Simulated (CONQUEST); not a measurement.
# Energy of PtSe₂ along an even scaling of the cell

System: PtSe₂ (6 atoms in the cell).
Method: Kohn-Sham DFT of a periodic cell, PBEsol, PseudoDojo NC PBEsol, no spin polarisation (CONQUEST 1.3).

The 7 runs differ only in the geometry, by an even scaling of the cell at fixed fractional positions. The structure derives from an entry of the Crystallography Open Database.

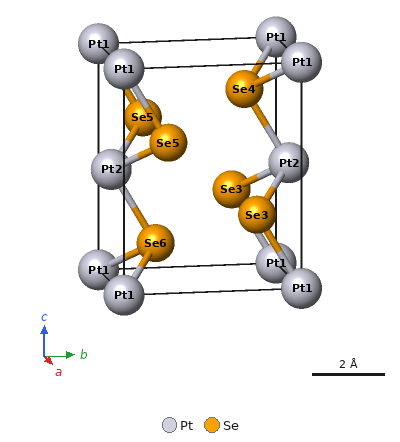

Figure 1. The structure of run 4 (ball-and-stick view of the cell of the calculation, seen slightly off an axis; atoms are numbered from 1 in the order of the input). An atom can appear more than once, as a periodic image.

### Input of run 4
```
IO.Title PtSe2
IO.Coordinates coords.dat
IO.FractionalAtomicCoords T
IO.Iprint 2
IO.Iprint_init 1
General.NumberOfSpecies 2
General.PseudopotentialType hamann
AtomMove.TypeOfRun static
AtomMove.FullStress T
Grid.PointsAlongX 36
Grid.PointsAlongY 48
Grid.PointsAlongZ 64
DM.SolutionMethod diagon
Diag.MPMesh T
Diag.GammaCentred T
Diag.MPMeshX 7
Diag.MPMeshY 5
Diag.MPMeshZ 4
Diag.kT 0.00183747
minE.SCTolerance 1e-6
SC.MaxIters 100
IO.AtomChargeOutput T
%block ChemicalSpeciesLabel
1 195.080 Pt
2 78.960 Se
%endblock
```

Command:
```bash
OMP_NUM_THREADS=1 Conquest
```

Lattice vectors (Å) and fractional positions of run 4:
```
   3.724000    0.000000    0.000000
   0.000000    5.062000    0.000000
   0.000000    0.000000    6.450157
Pt  0.000000  0.000000  0.000000
Pt  0.500000  0.000000  0.500000
Se  0.000000  0.750000  0.333333
Se  0.500000  0.750000  0.833333
Se  0.000000  0.250000  0.666667
Se  0.500000  0.250000  0.166667
```

Run 2 has the same physical settings and fractional positions; its lattice vectors (Å) are:
```
   3.673670    0.000000    0.000000
   0.000000    4.993586    0.000000
   0.000000    0.000000    6.362982
```

### Results, with one run withheld

| run | volume per atom (Å³) | free energy per atom, from the lowest run given (meV) | pressure (GPa) |
| --- | --- | --- | --- |
| 1 | 19.049 | 96.84 | 16.53 |
| 2 | 19.455 | ? | ? |
| 3 | 19.860 | 33.50 | 9.11 |
| 4 | 20.265 | 14.69 | 5.80 |
| 5 | 20.671 | 3.82 | 2.79 |
| 6 | 21.076 | 0.00 | 0.19 |
| 7 | 21.481 | 2.11 | −1.92 |

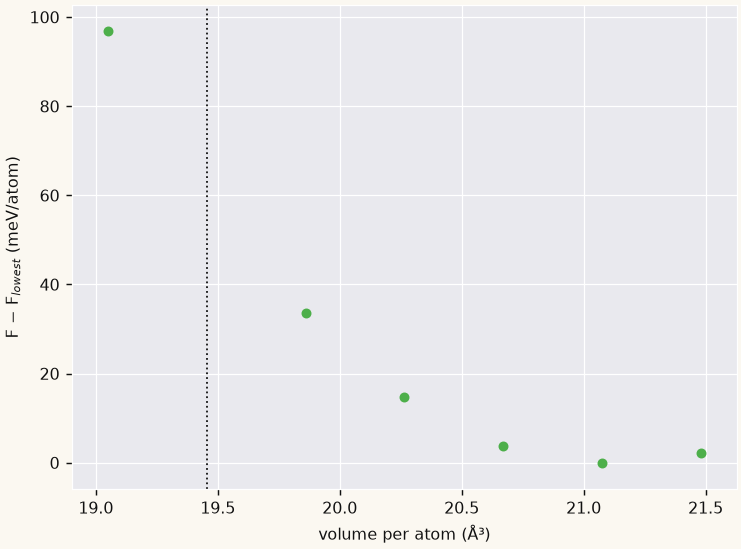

Figure 2. Free energy per atom of the runs given; the dotted line marks run 2.

Estimate the energy of run 2 from the others.

A cubic polynomial in V^(−2/3) (the Birch–Murnaghan form), fitted to the 6 runs given, misses them by at most 0.13 meV per atom. With x = V^(−2/3) − 0.13406 Å⁻², it reads F = 11.189 + 7106.9 x + 1.1122e+06 x² + 3.1747e+05 x³ (meV per atom). At run 2 it gives 60.42 meV per atom, and the run itself gives 60.50. The slope of the fit gives a pressure −dF/dV of 12.47 GPa there, and the run prints 12.30 GPa. The two needn't agree exactly: the fit is approximate, and the printed stress carries an error of its own. The fit has its minimum at 21.124 Å³ per atom, where V d²F/dV² gives 128 GPa. Cell shape and fractional positions are held, so this is the stiffness under even scaling; the relaxed bulk modulus wasn't computed and can be far lower in a crystal of layers, chains or molecules like this one.

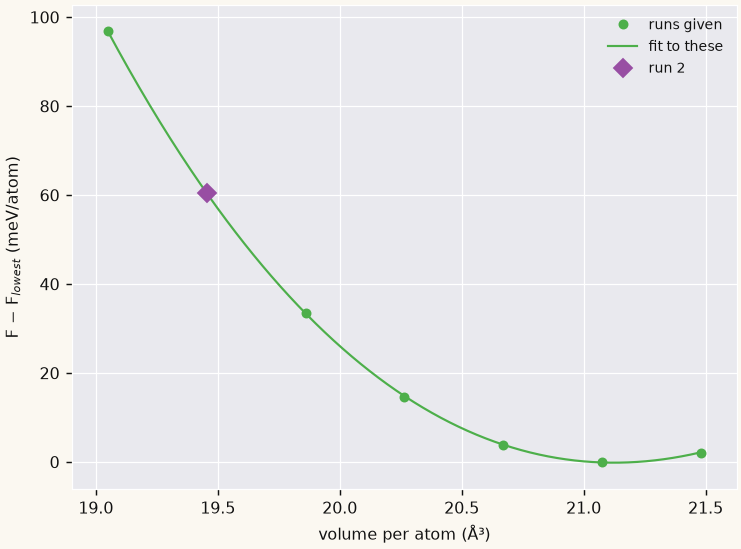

Figure 3. The fit and the withheld run.

### Some lines of the output (run 2)
```
[...]
          DFT Total Energy                 :      -745.513677931616371 Ha
          Free Energy (E-TS)               :      -745.540233256496208 Ha
          DFT Total Energy                 :      -745.539516955506656 Ha
          Free Energy (E-TS)               :      -745.540165875116486 Ha
          DFT Total Energy                 :      -745.539690568712103 Ha
          Free Energy (E-TS)               :      -745.540160319755159 Ha
          DFT Total Energy                 :      -745.539701471793705 Ha
          Free Energy (E-TS)               :      -745.540159974993117 Ha
          DFT Total Energy                 :      -745.539703208839796 Ha
          Free Energy (E-TS)               :      -745.540159786871300 Ha
          DFT Total Energy                 :      -745.539702815426381 Ha
      | Free Energy as E-TS      =      -745.540159786871300 Ha
      |* DFT total energy        =      -745.539702815426381 Ha
    force: Average pressure:     12.30141495 GPa
```

Notes: Spin–orbit coupling is left out, which matters for Pt. With a small basis of atomic orbitals these values can differ much from converged plane-wave results.

Timing: 7 timed runs behind this (PBEsol equation of state) needed 49 to 56 s of wall time each (median 54 s), on one thread of AMD EPYC 9R45 (Zen 5). The hosts were shared, so the times are rough.
